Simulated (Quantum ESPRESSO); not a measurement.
**HfO₂: single-point calculation (part 2 of 2)**

The same run, continued: HfO₂ (P4₂/nmc, 6 atoms in the cell); Kohn-Sham DFT of a periodic cell, PBEsol, GBRV 1.5 PBEsol, no spin polarisation (Quantum ESPRESSO 7.5); cutoff 612.26 eV, 8×8×5 k-mesh, fermi-dirac of 0.05 eV. The structure derives from a Materials Project entry. The volume is scaled by 1.02.

Log, continued:
```
   -49.0295 -49.0295 -17.9484 -17.9484 -17.8036 -17.8036 -17.6429 -17.6429
    -5.3215  -5.3215  -4.6348  -4.6348   6.7743   6.7743   8.0108   8.0108
     8.1578   8.1578   9.0244   9.0244   9.7604   9.7604  11.0471  11.0471
    16.2199  16.2199  17.2346  17.2346  18.5321  18.5321  20.1679  20.1679
    20.7661

          k = 0.0000-0.5000 0.1376 (  2308 PWs)   bands (ev):

   -49.0295 -49.0295 -17.9928 -17.9928 -17.7572 -17.7572 -17.6429 -17.6429
    -5.3885  -5.3885  -4.5716  -4.5716   6.9237   6.9237   7.9171   7.9171
     8.1186   8.1186   9.3487   9.3487   9.6177   9.6177  10.7801  10.7801
    16.2732  16.2732  17.0566  17.0566  18.5170  18.5170  20.4311  20.4311
    20.8261

          k = 0.0000-0.5000 0.2752 (  2312 PWs)   bands (ev):

   -49.0295 -49.0295 -18.0403 -18.0403 -17.7064 -17.7064 -17.6428 -17.6428
    -5.4791  -5.4791  -4.4873  -4.4873   7.2156   7.2156   7.6719   7.6719
     8.3377   8.3377   9.3338   9.3338   9.7377   9.7377  10.3202  10.3202
    16.3491  16.3491  16.7706  16.7706  18.5601  18.5601  20.8669  20.8669
    20.9135

          k = 0.1250 0.1250 0.0000 (  2302 PWs)   bands (ev):

   -49.0397 -49.0264 -18.0175 -17.7681 -17.7214 -17.6775 -17.6608 -17.6268
    -6.4052  -4.9881  -4.7616  -4.2397   5.8570   6.6206   6.8385   7.4999
     8.0037   8.7029   9.3604   9.7101  10.3923  10.7435  11.0861  11.1249
    16.1696  16.2648  16.9891  17.2255  18.1829  18.7706  19.5918  20.0386
    21.3239

          k = 0.1250 0.1250 0.1376 (  2303 PWs)   bands (ev):

   -49.0385 -49.0277 -17.9943 -17.7641 -17.7307 -17.7094 -17.6392 -17.6381
    -6.2686  -4.9515  -4.9210  -4.3097   6.1717   6.8297   6.8904   7.6785
     7.8958   8.3027   9.5706   9.8456  10.1320  10.4674  10.7758  11.0731
    16.3079  16.3343  17.0182  17.0718  18.4552  19.2532  19.6087  20.1599
    21.1120

          k = 0.1250 0.1250 0.2752 (  2292 PWs)   bands (ev):

   -49.0351 -49.0310 -17.9293 -17.8386 -17.7171 -17.6875 -17.6640 -17.6449
    -5.8968  -5.4001  -4.7393  -4.5035   6.9242   7.0417   7.1712   7.6612
     7.8385   8.4046   8.8084   9.4138  10.0453  10.0870  10.8393  11.0027
    16.4878  16.5888  16.8252  16.9756  18.9513  19.4439  19.9877  20.4815
    20.7172

          k = 0.1250 0.2500 0.0000 (  2297 PWs)   bands (ev):

   -49.0364 -49.0262 -17.9630 -17.8507 -17.7809 -17.7169 -17.6819 -17.6409
    -6.0402  -4.9256  -4.7804  -4.3864   6.1244   6.7964   7.1113   7.4380
     8.3831   8.6169   8.8473   9.3765  10.2344  10.7045  10.9514  11.1607
    16.4449  16.6360  16.8249  17.1477  18.7536  19.0186  19.3411  20.0593
    20.5218

          k = 0.1250 0.2500 0.1376 (  2297 PWs)   bands (ev):

   -49.0354 -49.0272 -17.9667 -17.8268 -17.8184 -17.7046 -17.6690 -17.6496
    -5.9423  -5.0118  -4.7871  -4.4279   6.3902   6.9401   7.1046   7.5024
     8.2772   8.5264   8.9856   9.5297  10.2330  10.3396  10.6781  10.9742
    16.4661  16.6362  16.9160  17.0548  18.7547  19.1751  19.5263  20.1705
    20.6308

          k = 0.1250 0.2500 0.2752 (  2290 PWs)   bands (ev):

   -49.0328 -49.0297 -17.9543 -17.8904 -17.7677 -17.6960 -17.6735 -17.6545
    -5.6751  -5.3175  -4.6918  -4.5426   6.9702   7.0867   7.1667   7.6857
     7.9745   8.9398   9.1290   9.2049   9.6677   9.9024  10.5589  10.8398
    16.4432  16.6973  16.8227  17.1044  18.8622  19.0383  19.9493  20.3818
    20.7675

          k = 0.1250 0.3750 0.0000 (  2299 PWs)   bands (ev):

   -49.0322 -49.0267 -17.9327 -17.9141 -17.8652 -17.7355 -17.6894 -17.6535
    -5.5908  -4.9852  -4.7624  -4.5368   6.6434   6.9019   7.1227   7.5758
     7.9596   8.8135   8.9727   9.3391   9.8917  10.4691  10.9079  11.1290
    16.4456  16.5326  17.0020  17.1084  18.4321  19.1303  19.8128  19.9234
    20.3960

          k = 0.1250 0.3750 0.1376 (  2295 PWs)   bands (ev):

   -49.0317 -49.0272 -17.9812 -17.9302 -17.8206 -17.7122 -17.6841 -17.6602
    -5.5643  -5.1158  -4.6778  -4.5322   6.8291   6.9664   7.3223   7.4579
     8.0360   8.4961   9.2669   9.4247   9.9816  10.2616  10.5829  10.8795
    16.4173  16.6549  16.8800  17.0613  18.4429  19.0287  19.8372  20.2259
    20.6377

          k = 0.1250 0.3750 0.2752 (  2297 PWs)   bands (ev):

   -49.0303 -49.0286 -18.0110 -17.9755 -17.7582 -17.6889 -17.6868 -17.6655
    -5.4759  -5.3137  -4.5947  -4.5297   7.0864   7.2111   7.3537   7.6189
     8.0515   8.4939   9.4045   9.5186   9.6766   9.9907  10.1764  10.6112
    16.4288  16.6893  16.7158  17.0166  18.5767  18.8035  20.0220  20.5227
    20.8507

          k = 0.1250-0.5000 0.0000 (  2308 PWs)   bands (ev):

   -49.0287 -49.0287 -17.9565 -17.9565 -17.7996 -17.7996 -17.6706 -17.6706
    -5.2132  -5.2132  -4.6719  -4.6719   6.8623   6.8623   7.4392   7.4392
     8.1681   8.1681   9.3544   9.3544  10.0405  10.0405  11.0193  11.0193
    16.3929  16.3929  17.1010  17.1010  18.5615  18.5615  20.0908  20.0908
    20.4700

          k = 0.1250-0.5000 0.1376 (  2300 PWs)   bands (ev):

   -49.0287 -49.0287 -17.9893 -17.9893 -17.7645 -17.7645 -17.6715 -17.6715
    -5.2808  -5.2808  -4.6069  -4.6069   6.9796   6.9796   7.5440   7.5440
     8.0388   8.0388   9.5457   9.5457   9.9318   9.9318  10.7419  10.7419
    16.4415  16.4415  16.9908  16.9908  18.5412  18.5412  20.2369  20.2369
    20.6146

          k = 0.1250-0.5000 0.2752 (  2294 PWs)   bands (ev):

   -49.0287 -49.0287 -18.0273 -18.0273 -17.7206 -17.7206 -17.6751 -17.6751
    -5.3686  -5.3686  -4.5235  -4.5235   7.2178   7.2178   7.5830   7.5830
     8.0554   8.0554   9.6952   9.6952   9.8001   9.8001  10.2815  10.2815
    16.5087  16.5087  16.8167  16.8167  18.5661  18.5661  20.3383  20.3383
    21.0039

          k = 0.2500 0.2500 0.0000 (  2296 PWs)   bands (ev):

   -49.0334 -49.0256 -17.9162 -17.8974 -17.8481 -17.7491 -17.6958 -17.6844
    -5.6899  -4.8187  -4.7993  -4.5297   6.4209   6.8665   7.0739   7.3073
     7.6351   9.1094   9.1251   9.1599  10.2337  10.8434  10.9954  11.1622
    16.7151  16.7531  16.9176  16.9534  18.7791  19.1355  19.2265  20.1981
    20.3472

          k = 0.2500 0.2500 0.1376 (  2299 PWs)   bands (ev):

   -49.0326 -49.0263 -17.9239 -17.8865 -17.8616 -17.7389 -17.6960 -17.6849
    -5.6174  -4.9185  -4.7730  -4.5510   6.6436   6.8635   7.1903   7.3713
     7.7391   8.9833   9.0892   9.2436  10.2727  10.3830  10.9112  10.9374
    16.6737  16.6985  16.9991  17.0289  18.8923  19.0190  19.3740  20.0712
    20.3053

          k = 0.2500 0.2500 0.2752 (  2292 PWs)   bands (ev):

   -49.0307 -49.0283 -17.9278 -17.9098 -17.8250 -17.7670 -17.6874 -17.6757
    -5.4196  -5.1554  -4.7033  -4.6169   6.9079   7.0388   7.2107   7.6616
     8.1055   8.8714   8.9702   9.1809   9.6117  10.2475  10.5887  10.7868
    16.5609  16.6122  17.1309  17.1618  18.9605  19.0060  19.5159  19.8631
    20.6742

          k = 0.2500 0.3750 0.0000 (  2294 PWs)   bands (ev):

   -49.0298 -49.0255 -17.9662 -17.9417 -17.8518 -17.7557 -17.7195 -17.7070
    -5.2702  -4.8279  -4.7944  -4.6501   6.3695   6.8128   7.0505   7.4022
     7.6863   8.7379   9.3671   9.8944  10.1456  10.7785  10.8238  11.0655
    16.6742  16.7532  16.9407  16.9760  18.5168  19.1437  19.2998  19.8171
    20.1018

          k = 0.2500 0.3750 0.1376 (  2293 PWs)   bands (ev):

   -49.0294 -49.0259 -17.9671 -17.9457 -17.8542 -17.7531 -17.7116 -17.7107
    -5.2518  -4.9456  -4.7111  -4.6409   6.4947   6.9120   7.2016   7.5516
     7.6423   8.5401   9.3581   9.9278  10.2203  10.3459  10.7267  10.9049
    16.6429  16.7649  16.9625  17.0763  18.5274  19.0805  19.2446  19.9454
    20.1278

          k = 0.2500 0.3750 0.2752 (  2290 PWs)   bands (ev):

   -49.0283 -49.0270 -17.9739 -17.9511 -17.8351 -17.7809 -17.7044 -17.6978
    -5.1914  -5.0813  -4.6615  -4.6260   6.7925   7.0575   7.3368   7.5343
     8.1468   8.2722   9.1871   9.4753  10.1015  10.3389  10.5132  10.6012
    16.6320  16.7037  17.0256  17.2041  18.5872  18.9778  19.2870  19.7731
    20.6254

          k = 0.2500-0.5000 0.0000 (  2302 PWs)   bands (ev):

   -49.0269 -49.0269 -17.9897 -17.9897 -17.7906 -17.7906 -17.7212 -17.7212
    -4.9576  -4.9576  -4.7526  -4.7526   6.3817   6.3817   7.4354   7.4354
     8.1979   8.1979   9.7307   9.7307  10.4736  10.4736  10.8945  10.8945
    16.6685  16.6685  16.9535  16.9535  18.6407  18.6407  19.6193  19.6193
    20.1633

          k = 0.2500-0.5000 0.1376 (  2304 PWs)   bands (ev):

   -49.0269 -49.0269 -17.9916 -17.9916 -17.7927 -17.7927 -17.7174 -17.7174
    -5.0272  -5.0272  -4.6830  -4.6830   6.5200   6.5200   7.5965   7.5965
     7.9979   7.9979   9.8136   9.8136  10.3225  10.3225  10.7105  10.7105
    16.7122  16.7122  16.9737  16.9737  18.5889  18.5889  19.5998  19.5998
    20.3913

          k = 0.2500-0.5000 0.2752 (  2290 PWs)   bands (ev):

   -49.0269 -49.0269 -17.9949 -17.9949 -17.7950 -17.7950 -17.7120 -17.7120
    -5.1010  -5.1010  -4.6091  -4.6091   6.8676   6.8676   7.5150   7.5150
     8.0145   8.0145   9.7055   9.7055  10.1182  10.1182  10.5050  10.5050
    16.7768  16.7768  16.9916  16.9916  18.5559  18.5559  19.5906  19.5906
    20.7209

          k = 0.3750 0.3750 0.0000 (  2308 PWs)   bands (ev):

   -49.0270 -49.0247 -18.0200 -18.0067 -17.8146 -17.7741 -17.7390 -17.7337
    -4.9017  -4.8822  -4.8023  -4.6169   5.8419   6.0989   7.6329   7.7901
     7.9323   8.5770   9.6760  10.2917  10.3724  10.5732  10.7903  10.8776
    16.5781  16.8963  16.9806  17.1501  18.3853  19.0201  19.0777  19.2983
    19.8603

          k = 0.3750 0.3750 0.1376 (  2296 PWs)   bands (ev):

   -49.0268 -49.0249 -17.9985 -17.9910 -17.8488 -17.7874 -17.7340 -17.7309
    -4.9011  -4.8867  -4.7813  -4.6326   6.0256   6.2689   7.6777   7.7148
     7.9722   8.4603   9.5115  10.2582  10.2901  10.3085  10.6567  10.9853
    16.6458  16.9293  17.0453  17.1943  18.4519  18.8814  19.0222  19.2216
    20.0964

          k = 0.3750 0.3750 0.2752 (  2305 PWs)   bands (ev):

   -49.0262 -49.0255 -17.9589 -17.9302 -17.9058 -17.8505 -17.7253 -17.7243
    -4.8988  -4.8939  -4.7316  -4.6753   6.5132   6.7254   7.1828   7.3675
     8.4553   8.6945   9.0473   9.4406  10.2614  10.2619  10.7758  10.8987
    16.7668  16.8836  17.2046  17.2636  18.6018  18.7479  18.9552  19.0622
    20.4475

          k = 0.3750-0.5000 0.0000 (  2308 PWs)   bands (ev):

   -49.0251 -49.0251 -18.0427 -18.0427 -17.7844 -17.7844 -17.7464 -17.7464
    -4.8790  -4.8790  -4.6510  -4.6510   5.7352   5.7352   7.9843   7.9843
     8.2782   8.2782  10.0083  10.0083  10.5935  10.5935  10.6782  10.6782
    16.7364  16.7364  17.1200  17.1200  18.5813  18.5813  18.9808  18.9808
    20.1440

          k = 0.3750-0.5000 0.1376 (  2306 PWs)   bands (ev):

   -49.0251 -49.0251 -18.0213 -18.0213 -17.8130 -17.8130 -17.7409 -17.7409
    -4.8662  -4.8662  -4.6614  -4.6614   5.9305   5.9305   7.8877   7.8877
     8.2483   8.2483   9.9262   9.9262  10.2641  10.2641  10.8633  10.8633
    16.8303  16.8303  17.1516  17.1516  18.5563  18.5563  18.9246  18.9246
    20.2637

          k = 0.3750-0.5000 0.2752 (  2292 PWs)   bands (ev):

   -49.0251 -49.0251 -17.9687 -17.9687 -17.8718 -17.8718 -17.7374 -17.7374
    -4.8419  -4.8419  -4.6818  -4.6818   6.4700   6.4700   7.2263   7.2263
     8.6358   8.6358   9.5316   9.5316  10.0441  10.0441  10.9653  10.9653
    16.9725  16.9725  17.2000  17.2000  18.5217  18.5217  18.8621  18.8621
    20.4335

          k =-0.5000-0.5000 0.0000 (  2292 PWs)   bands (ev):

   -49.0244 -49.0244 -18.0694 -18.0694 -17.7835 -17.7835 -17.7496 -17.7496
    -4.9103  -4.9103  -4.5432  -4.5432   5.4929   5.4929   8.2821   8.2821
     8.3512   8.3512  10.1432  10.1432  10.4088  10.4088  10.6395  10.6395
    16.8382  16.8382  17.2250  17.2250  18.3462  18.3462  18.7712  18.7712
    20.1874

          k =-0.5000-0.5000 0.1376 (  2304 PWs)   bands (ev):

   -49.0244 -49.0244 -18.0430 -18.0430 -17.8118 -17.8118 -17.7502 -17.7502
    -4.8736  -4.8736  -4.5767  -4.5767   5.7050   5.7050   7.9450   7.9450
     8.5181   8.5181   9.9294   9.9294  10.1746  10.1746  10.8992  10.8992
    16.9228  16.9228  17.2693  17.2693  18.3631  18.3631  18.6988  18.6988
    20.2440

          k =-0.5000-0.5000 0.2752 (  2316 PWs)   bands (ev):

   -49.0243 -49.0243 -17.9730 -17.9730 -17.8847 -17.8847 -17.7511 -17.7511
    -4.7792  -4.7792  -4.6658  -4.6658   6.3004   6.3004   7.1422   7.1422
     8.9794   8.9794   9.6071   9.6071   9.7986   9.7986  11.1114  11.1114
    17.0431  17.0431  17.3563  17.3563  18.4265  18.4265  18.5502  18.5502
    20.3354

     the Fermi energy is    13.4047 ev

!    total energy              =    -446.97143489 Ry
     estimated scf accuracy    <          2.7E-10 Ry
     smearing contrib. (-TS)   =       0.00000000 Ry
     internal energy E=F+TS    =    -446.97143489 Ry

     The total energy is F=E-TS. E is the sum of the following terms:
     one-electron contribution =     -55.75112103 Ry
     hartree contribution      =      56.53731338 Ry
     xc contribution           =    -179.74642694 Ry
     ewald contribution        =    -268.01120030 Ry

     convergence has been achieved in  10 iterations

     Computing stress (Cartesian axis) and pressure

     negative rho (up, down):  2.284E-01 0.000E+00
          total   stress  (Ry/bohr**3)                   (kbar)     P=      -49.49
  -0.00033406   0.00000000   0.00000000          -49.14        0.00        0.00
   0.00000000  -0.00033406   0.00000000            0.00      -49.14        0.00
   0.00000000   0.00000000  -0.00034113            0.00        0.00      -50.18

=------------------------------------------------------------------------------=
   JOB DONE.
=------------------------------------------------------------------------------=
```

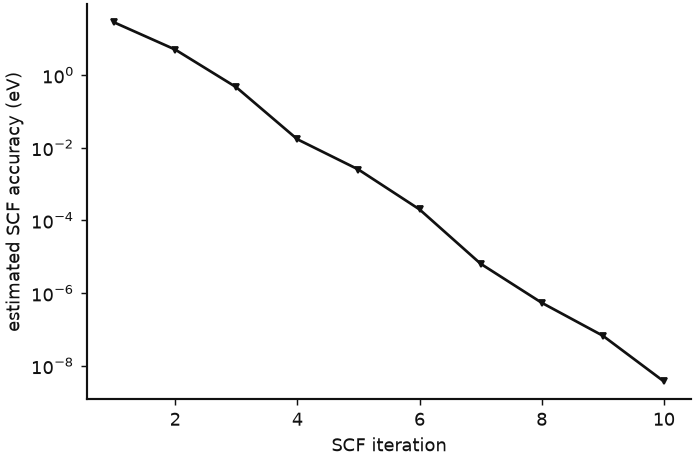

*Convergence of the self-consistent field: estimated SCF accuracy against the iteration.*

The field takes 10 iterations in all.

The run was set up as follows.

Input file:
```
&CONTROL
  calculation = 'scf'
  prefix = 'pwscf'
  outdir = './tmp'
  pseudo_dir = './pseudo'
  tstress = .true.
  disk_io = 'nowf'
/
&SYSTEM
  ibrav = 0
  nat = 6
  ntyp = 2
  ecutwfc = 45
  ecutrho = 360
  nbnd = 33
  occupations = 'smearing'
  smearing = 'fd'
  degauss = 0.00367493
/
&ELECTRONS
  conv_thr = 1.2d-09
  electron_maxstep = 120
  mixing_beta = 0.5
/
ATOMIC_SPECIES
Hf   178.4900 hf_pbesol_v1.uspp.F.UPF
O     15.9990 o_pbesol_v1.2.uspp.F.UPF
CELL_PARAMETERS angstrom
   3.5815830586    0.0000000000    0.0000000000
   0.0000000000    3.5815830586    0.0000000000
   0.0000000000    0.0000000000    5.2061129447
ATOMIC_POSITIONS crystal
Hf     0.0000000000    0.0000000000    0.0000000000
Hf     0.5000000000    0.5000000000    0.5000000000
O      0.0000000000    0.5000000000    0.1972078800
O      0.5000000000    0.0000000000    0.3027921200
O      0.5000000000    0.0000000000    0.8027921200
O      0.0000000000    0.5000000000    0.6972078800
K_POINTS automatic
8 8 5 0 0 0
```

Command:
```bash
OMP_NUM_THREADS=1 mpirun -n 2 pw.x -nk 2 -in pw.in > pw.out
```

Summary:

| quantity | value |
| --- | --- |
| outcome | converged |
| space group (tolerance 0.01 Å) | P4₂/nmc (137) |
| electrons treated | 48 |
| free energy | −6081.3562 eV |
| Fermi energy | 13.405 eV |
| gap on the k-point mesh | 4.61 eV |
| pressure | −4.95 GPa |
| hardware | 2 threads of Arm Neoverse V1, 24 GiB of memory available, shared host |
| wall time | 42 s (CPU time 85 s) |
| peak memory | 0.52 GiB |

Notes:

Notes on the run: negative rho. Spin–orbit coupling is left out, which matters for Hf.
